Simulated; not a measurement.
Run report: Al2O3, band-structure calculation

The run: band-structure calculation of Al2O3 (10 atoms in the cell). Method and program: DFT PBE, scalar-relativistic, plane waves, PAW, no spin polarisation.

The structure comes from a database or a generator, so it may or may not be a known phase.

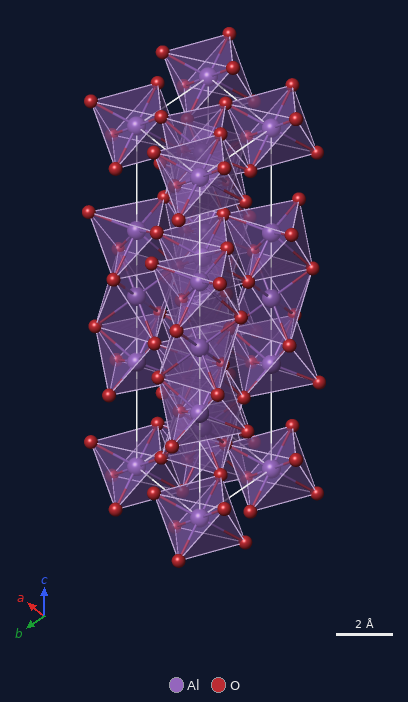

Fig. 1: The structure as given in the input (polyhedral view of the cell 3 times as large as that of the calculation, set on its symmetry axes, seen at an oblique angle; polyhedra are completed across the faces of the cell). An atom can appear more than once, as a periodic image.

Results in brief

| quantity | value |
| --- | --- |
| outcome | converged |
| space group (tolerance 0.01 Å) | R-3 (148) |
| electrons treated | 48 |
| free energy | −5568.9684 eV |
| Fermi energy | 9.396 eV |
| gap on the k-point mesh | 5.66 eV |
| gap on the band path | 5.66 eV |
| pressure | 0.00 GPa |
| largest force (length of the vector) | 0.008 eV/Å |
| hardware | 1 thread of Intel Xeon @ 2.50GHz (Skylake/Cascade Lake), 189 GiB of memory available, shared host |
| wall time | 5.4 min |
| peak memory | 0.56 GiB |

Input file
```yaml
crystal:
  lattice:
    - [2.4248374412, 1.3999805494, 4.5237432539]
    - [-2.4248374412, 1.3999805494, 4.5237432539]
    - [0.0, -2.7999610988, 4.5237432539]
  atoms:
    - { symbol: Al, position: [0.0, 0.0, 0.0] }
    - { symbol: Al, position: [0.5, 0.5, 0.5] }
    - { symbol: Al, position: [0.6930609786, 0.6930609786, 0.6930609786] }
    - { symbol: Al, position: [0.3069390214, 0.3069390214, 0.3069390214] }
    - { symbol: O, position: [0.3962849876, 0.1076303284, 0.7204364999] }
    - { symbol: O, position: [0.8923696716, 0.2795635001, 0.6037150124] }
    - { symbol: O, position: [0.2795635001, 0.6037150124, 0.8923696716] }
    - { symbol: O, position: [0.7204364999, 0.3962849876, 0.1076303284] }
    - { symbol: O, position: [0.1076303284, 0.7204364999, 0.3962849876] }
    - { symbol: O, position: [0.6037150124, 0.8923696716, 0.2795635001] }
basis:
  ecutwfc: 420
kpoints:
  mp_grid: { grid: [6, 6, 6] }
  band_path:
    path:
      - [[0.0, 0.0, 0.0], [-0.5, -0.5, -0.5], [-0.5, -0.23051607, -0.76948393]]
      - [[-0.23051607, 0.23051607, -0.5], [0.0, 0.0, -0.5], [0.0, 0.0, 0.0], [0.0, 0.36525804, -0.36525804]]
      - [[-0.36525804, 0.0, -0.63474196], [-0.5, 0.0, -0.5], [0.0, 0.0, 0.0]]
    npoints: 14
hamiltonian:
  xc: pbe
scf:
  occupations: { method: gaussian, width: 0.02 }
  n_extra_bands: 25
output:
  forces: true
  stress: true
  eigenvalues: true
  populations: true
  dos: { projected: true, de: 0.02, nscf_kmesh: { grid: [9, 9, 9] } }
  bader: true
  write_density: true
  write_potential: true
  elf: true
  volumetric_format: npy
```

Launched with:
```bash
dft run input.yaml --threads 1 --pin off --max-ram 2560MiB --backend cpu --events-out ev --progress --plain --runs-dir out
```

Log
```
scf.n_extra_bands = 25 over 24 filled bands (N_el = 48.0): the run solves 49 bands
Engine: dft, x86_64-unknown-linux-gnu
Pseudopotentials: kind: paw
Pseudopotential: Al, paw, valence charge 3, recommended cutoff 420 eV (normal), Al.paw
Pseudopotential: O, paw, valence charge 6, recommended cutoff 420 eV (normal), O.paw
Functional definition: PBE
  parameter kappa = 0.804
  parameter beta = 0.06672455060314922
  exchange = pbe_x(kappa = kappa, mu = beta*pi^2/3)
  correlation = pbe_c(beta = beta)
Crystal: 10 atoms, lattice volume = 92.141 Å³
Basis set: ecut = 420 eV, 1791 PW (Γ), exchange–correlation on 72×72×72 points (8 copies of the dense FFT grid, shifted against one another)
Bands: 49, of which v1, the nominal top of the filled ones, is band 24 counted from 1 (23 counted from 0)
Symmetry: 6 space group operations
Space group: R-3 (ITA 148), of the structure as read, at distance tolerance 4.5e-5 Å
k-points: 40 of 216
Non-local potential: Al, projectors of the file, l = 0: 2, l = 1: 2, l = 2: 1
Non-local potential: O, projectors of the file, l = 0: 2, l = 1: 2, l = 2: 1
PAW form: soft (Blöchl's): semilocal exchange-correlation on the pseudo side does not see the compensation charge
PAW one-centre angular grid: Al, 110 points (default); XC on 64 Gauss nodes
PAW one-centre angular grid: O, 110 points (default); XC on 64 Gauss nodes
Initial density: superposition of atomic densities (neutral atoms: chi_scale 0, normalization atom), corrected by the library's trained network
Initial wavefunctions: pseudopotential atomic-orbital guess
Functional: x = pbe(κ = 0.804, μ = 0.2195149727645171), c = pbe(β = 0.06672455060314922)
SCF iter   1: F=—  HF=-5568.967439 eV  |F-HF|=—  |Δ(HF+E_count)|=         —  Δρ=2.05e-3  dr2=2.26e-3  ethr=1.77e-3  ⟨swp⟩=6.0  Hψ=9644  notcnv=0  defer=273
preconditioner: auto → Resta (q_TF=auto, 2.447 Å⁻¹)  ε∞=2.7  [insulator: Δε(μ)=5.656 eV  Ē_g=20.326 eV  σ=0.020 eV  W_gap=1.00  n_scr=20 (ndim 8)  ℏωp=26.8 eV  f_vac=0.005  D(μ)=0.00/eV (n_scr^D=0)  ε∞_Penn≈2.7]
SCF iter   2: F=—  HF=-5568.967897 eV  |F-HF|=—  |Δ(HF+E_count)|=   4.59e-4  Δρ=1.12e-3  dr2=6.27e-4  ethr=4.72e-6  ⟨swp⟩=2.0  Hψ=3408  notcnv=0  defer=723
SCF iter   3: F=—  HF=-5568.968385 eV  |F-HF|=—  |Δ(HF+E_count)|=   4.88e-4  Δρ=2.01e-4  dr2=3.31e-5  ethr=1.31e-6  ⟨swp⟩=2.0  Hψ=2144  notcnv=0  defer=723
SCF iter   4: F=—  HF=-5568.968416 eV  |F-HF|=—  |Δ(HF+E_count)|=   3.10e-5  Δρ=7.57e-5  dr2=5.41e-6  ethr=6.89e-8  ⟨swp⟩=2.4  Hψ=1944  notcnv=0  defer=723
iter 5 did not close the SCF: its close was put off for the readings that it lacked (scf_convergence_deferred on its scf_iter line)
SCF iter   5: F=-5568.968417 eV  HF=-5568.968417 eV  |F-HF|=9.69e-8  |Δ(HF+E_count)|=   1.06e-6  Δρ=9.34e-6  dr2=7.63e-8  ethr=1.13e-8  ⟨swp⟩=2.0  Hψ=1911  notcnv=0  defer=723
SCF iter   6: F=-5568.968417 eV  HF=-5568.968417 eV  |F-HF|=4.23e-9  |Δ(HF+E_count)|=   1.05e-7  Δρ=2.72e-6  dr2=5.67e-9  ethr=1.59e-10  ⟨swp⟩=14.8  Hψ=15048  notcnv=0
SCF 1 converged in 6 iterations: F = -5568.968417 eV  dr2 = 5.67e-9
  greatest PAW one-centre occupation: 0.859 electrons in one spin orbital (limit 2), on the O atom at site 8 (counted from 0), in its partial waves of l = 0
```

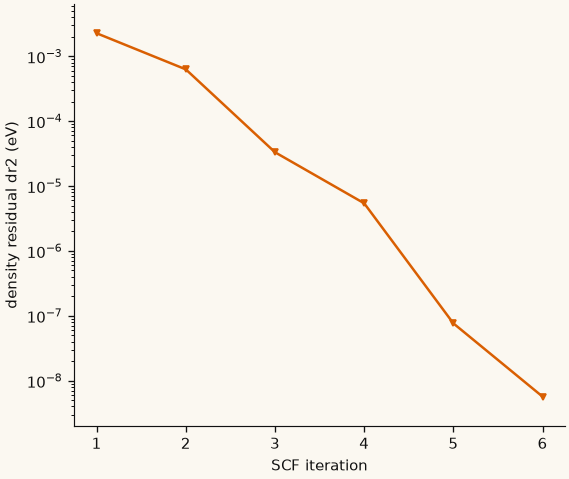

Fig. 2: Convergence of the self-consistent field: density residual dr2 against the SCF iteration. The residual falls at every step.

```
NSCF: frozen V_eff on 101 k-points
NSCF: frozen V_eff on 125 k-points
SCF converged after 6 iterations
Free energy (F): -5568.968417 eV
Harris-Foulkes:  -5568.968417 eV  (|F-HF|=4.23e-9)
Internal energy: -5568.968417 eV  (E = F + TS)
E sigma→0 (E₀):  -5568.968417 eV
Fermi energy:    9.395774 eV
--- Per-component energies (eV) ---
  E_band       = 17.913960
  E_kinetic    = 1177.448718
  E_local      = -2177.973253  (includes V_loc(G=0)·N_el)
  E_nonlocal   = 323.331814
  E_hartree    = 811.179613
  E_xc         = -612.145473
  E_vxc        = -695.100974  (∫ρ·V_xc dr)
  E_paw        = -2820.636504  (= ΣΔE_a)
  E_vpaw       = -232.168412  (= ΣTr[D̂ρ^β])
  E_aug_tail   = 0.015187  (compensation charges beyond the density's cutoff)
  E_ewald      = -2270.188520
  E_smearing   = -0.000000  (= −TS)
  E_closure    = -0.000000  (closes the sum)
  Σ components = -5568.968417   (vs F -5568.968417, Δ=0.00e0)
--- Forces (eV/Å), atoms counted from 1 ---
  atom   1  Al     0.00000000     0.00000000     0.00000000
  atom   2  Al     0.00000000     0.00000000    -0.00000000
  atom   3  Al    -0.00000000    -0.00000000     0.00798158
  atom   4  Al     0.00000000     0.00000000    -0.00798158
  atom   5  O     -0.00012386     0.00043672     0.00094166
  atom   6  O     -0.00044014     0.00011109    -0.00094166
  atom   7  O      0.00031628     0.00032562    -0.00094166
  atom   8  O     -0.00031628    -0.00032562     0.00094166
  atom   9  O      0.00044014    -0.00011109     0.00094166
  atom  10  O      0.00012386    -0.00043672    -0.00094166
  max |Σ_I F_I| component: 3.23e-18 eV/Å
--- Stress (GPa, compression-positive) ---
       -0.016702      -0.000010      -0.000000
        0.000010      -0.016702      -0.000000
       -0.000000      -0.000000       0.030912
  P = ⅓ Tr σ = -0.0008 GPa (-0.008 kbar)
--- Band table (eV; the first three rows and the last of 40) ---
  k-point 0: bands = ["-12.3873", "-10.1494", "-9.8203", "-9.8203", "-9.8061", "-9.8061", "0.1090", "1.1992", "1.6571", "1.6571", "1.9317", "2.2607", "2.2607", "3.5592", "3.8623", "5.2219", "5.2219", "5.6027", "5.6027", "5.8317", "5.8317", "6.5048", "6.5489", "6.5489", "12.2272", "15.3486", "17.0910", "17.9473", "17.9473", "18.1611", "18.5443", "19.1076", "19.1076", "19.2296", "20.1481", "20.6754", "20.6754", "20.8980", "20.8980", "22.2571", "22.3647", "23.0872", "23.2346", "23.2346", "24.5278", "24.5278", "26.5515", "26.9784", "26.9784"]
  k-point 1: bands = ["-12.2569", "-10.2109", "-10.0206", "-9.9745", "-9.7293", "-9.6874", "0.1910", "1.0364", "1.4298", "1.6108", "2.1031", "2.5734", "2.6773", "3.9017", "4.2718", "4.8360", "5.0224", "5.4399", "5.5430", "5.6391", "5.7076", "6.2437", "6.5012", "6.5360", "12.8409", "15.7606", "16.5818", "17.4684", "17.8081", "17.9611", "18.5461", "18.8930", "19.2764", "19.6754", "19.9050", "20.5835", "20.6154", "20.8655", "21.2404", "21.8307", "22.1911", "22.7026", "23.4641", "23.6403", "23.9021", "24.7271", "25.7441", "26.1580", "26.9339"]
  k-point 2: bands = ["-11.8911", "-10.6728", "-10.1086", "-10.0002", "-9.7303", "-9.6570", "0.3784", "0.7200", "1.5976", "1.8051", "2.1378", "3.0829", "3.5304", "4.1512", "4.2425", "4.3851", "4.8927", "4.9445", "5.3176", "5.5402", "5.7172", "5.9702", "6.3954", "6.4332", "14.1222", "15.9823", "16.2469", "16.5476", "17.4136", "17.8365", "18.3518", "18.6555", "19.0177", "19.4164", "19.9960", "20.4617", "20.6117", "21.1259", "21.3440", "21.5667", "22.1701", "22.3073", "23.2077", "23.5491", "24.2476", "24.8716", "25.3056", "25.7246", "27.0512"]
  k-point 39: bands = ["-12.0117", "-10.7421", "-9.8947", "-9.8947", "-9.7465", "-9.7465", "0.6864", "1.4020", "2.2028", "2.2028", "2.3461", "2.3461", "2.7834", "3.5487", "3.6810", "4.6214", "4.6973", "4.6973", "5.2281", "5.2281", "5.7994", "5.7994", "6.5043", "6.5043", "14.4451", "14.7002", "16.7307", "17.9538", "18.5141", "18.7009", "18.7295", "18.7295", "19.1251", "19.1251", "19.6051", "20.6381", "20.6381", "20.9894", "20.9894", "21.8583", "22.2030", "22.8181", "23.0556", "23.0556", "23.8070", "23.8070", "26.8260", "26.8407", "26.8407"]
--- Löwdin populations: 10 sites ---
  site symbol       q [e]
     0     Al      1.7269
     1     Al      1.7144
     2     Al      1.7071
     3     Al      1.7071
     4      O      6.7919
     5      O      6.7919
     6      O      6.7919
     7      O      6.7919
     8      O      6.7919
     9      O      6.7919
  spilling = 0.008184 (of n_electrons = 48.000000)
--- Bader charges: 10 sites ---
  site symbol  charge [e]  shift [e]
     0     Al      2.5463     0.0016
     1     Al      2.5567     0.0016
     2     Al      2.5339     0.0020
     3     Al      2.5339     0.0020
     4      O     -1.6951     0.0012
     5      O     -1.6951     0.0012
     6      O     -1.6951     0.0012
     7      O     -1.6951     0.0012
     8      O     -1.6951     0.0012
     9      O     -1.6951     0.0012
  estimated error of the sums over rays = 4.0e-4 e
```

File bader_charges.tsv
```
# site	symbol	x_ang	y_ang	z_ang	partial_charge_e	electrons	volume_ang3	relative_density_drop	shared_charge_e	partial_wave_shift_e
# quadrature_error_electrons = 4.0e-4
0	Al	0.0000	0.0000	0.0000	2.54635	10.45365	3.33	-	2.54635	0.00157
1	Al	0.0000	0.0000	6.7856	2.55666	10.44334	3.42	-	2.55666	0.00163
2	Al	0.0000	0.0000	9.4057	2.53387	10.46613	3.39	-	2.53387	0.00195
3	Al	0.0000	0.0000	4.1655	2.53388	10.46612	3.39	-	2.53388	0.00195
4	O	0.6999	-1.3117	5.5387	-1.69513	9.69513	13.10	-	-1.69513	0.00118
5	O	1.4860	-0.0497	8.0326	-1.69514	9.69514	13.10	-	-1.69514	0.00118
6	O	-0.7860	-1.2620	8.0326	-1.69511	9.69511	13.10	-	-1.69511	0.00118
7	O	0.7860	1.2620	5.5387	-1.69513	9.69513	13.10	-	-1.69513	0.00118
8	O	-1.4860	0.0497	5.5387	-1.69513	9.69513	13.10	-	-1.69513	0.00118
9	O	-0.6999	1.3117	8.0326	-1.69513	9.69513	13.10	-	-1.69513	0.00118
```

File populations.tsv
```
# site	symbol	l	j	q
# orbitals = lowdin
# n_electrons = 48.000000
# spilling = 0.008184
0	Al	0_3S	-	0.490386
0	Al	1_3P	-	1.236546
1	Al	0_3S	-	0.496011
1	Al	1_3P	-	1.218411
2	Al	0_3S	-	0.488018
2	Al	1_3P	-	1.219048
3	Al	0_3S	-	0.488018
3	Al	1_3P	-	1.219048
4	O	0_2S	-	1.627168
4	O	1_2P	-	5.164779
5	O	0_2S	-	1.627168
5	O	1_2P	-	5.164779
6	O	0_2S	-	1.627168
6	O	1_2P	-	5.164779
7	O	0_2S	-	1.627168
7	O	1_2P	-	5.164779
8	O	0_2S	-	1.627168
8	O	1_2P	-	5.164779
9	O	0_2S	-	1.627168
9	O	1_2P	-	5.164779
```

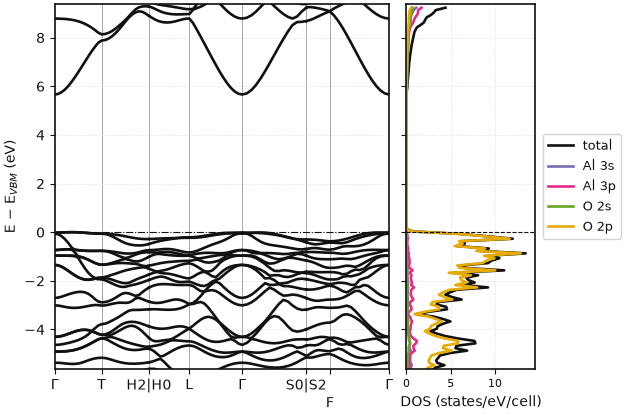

Fig. 3: Band structure along Γ–T–H2|H0–L–Γ–S0|S2–F–Γ and density of states (projected on Löwdin-orthogonalised atomic shells), with energies from the valence-band top. There is a gap of 5.66 eV on this path, direct, at Γ.

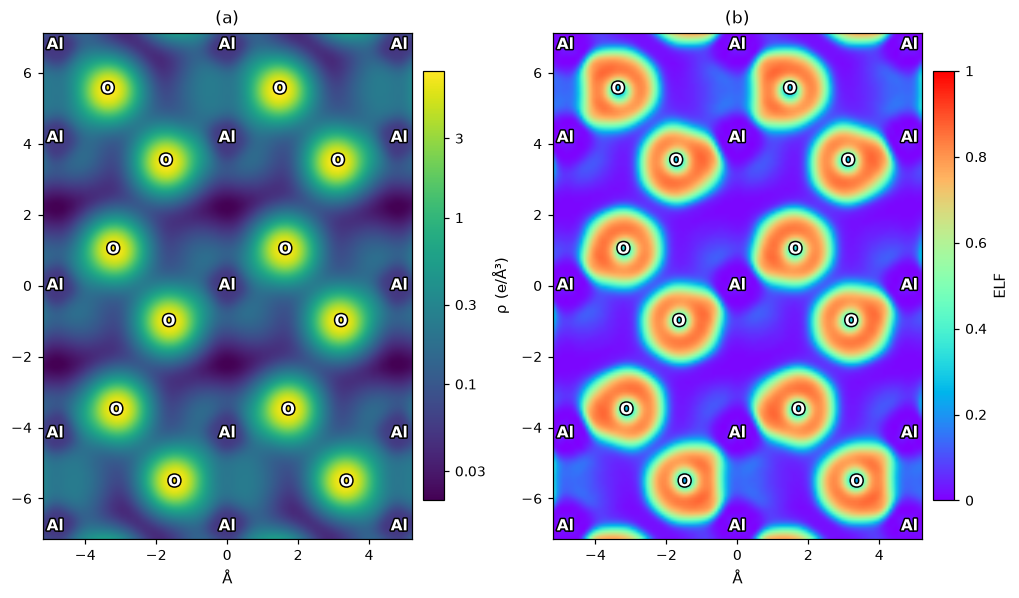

Fig. 4: (a) valence pseudo-density; (b) electron localisation function on the (100) plane of the conventional cell. Atoms in the plane: Al and O. Al–O (1.85 Å): ρ at the midpoint is about 0.67 e/Å³; the ELF is about 0.80 at the midpoint. Al–O (1.93 Å): the density is about 0.56 e/Å³ at the midpoint; the ELF is about 0.80 at the midpoint. Al–O (2.02 Å): ρ at the midpoint is about 0.47 e/Å³; the ELF is about 0.75 at the midpoint. Away from the nuclei the density in this plane falls to 0.02 e/Å³ at its lowest. The plotted fields are those of the smooth pseudo-waves, so they aren't physical inside the PAW spheres.

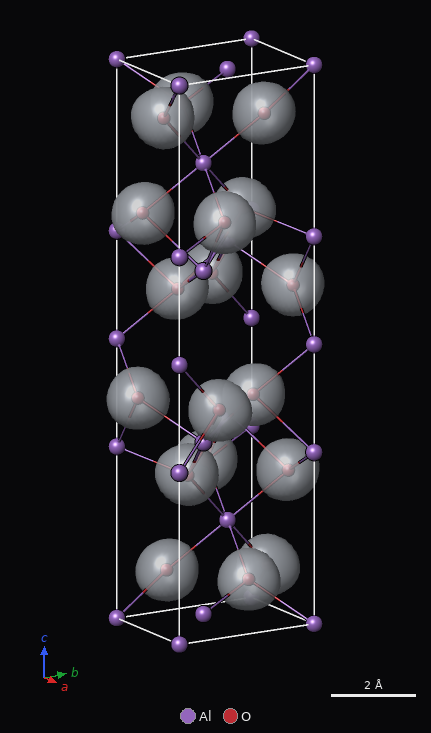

Fig. 5: Isosurface of the valence charge density (pseudo) at 1 e/Å³ (grey), seen slightly off an axis. Sticks mark near contacts. The outline is the cell set on symmetry axes. At this value the density breaks into separate islands; it holds about 60 % of the electrons treated as valence. It is pinched off along the Al–O (1.85 Å), Al–O (1.93 Å) and Al–O (2.02 Å) contacts. On the grid the lowest density along these lines, outside the cores, is 0.54 e/Å³ (Al–O, 1.85 Å), 0.45 e/Å³ (Al–O, 1.93 Å) and 0.39 e/Å³ (Al–O, 2.02 Å).
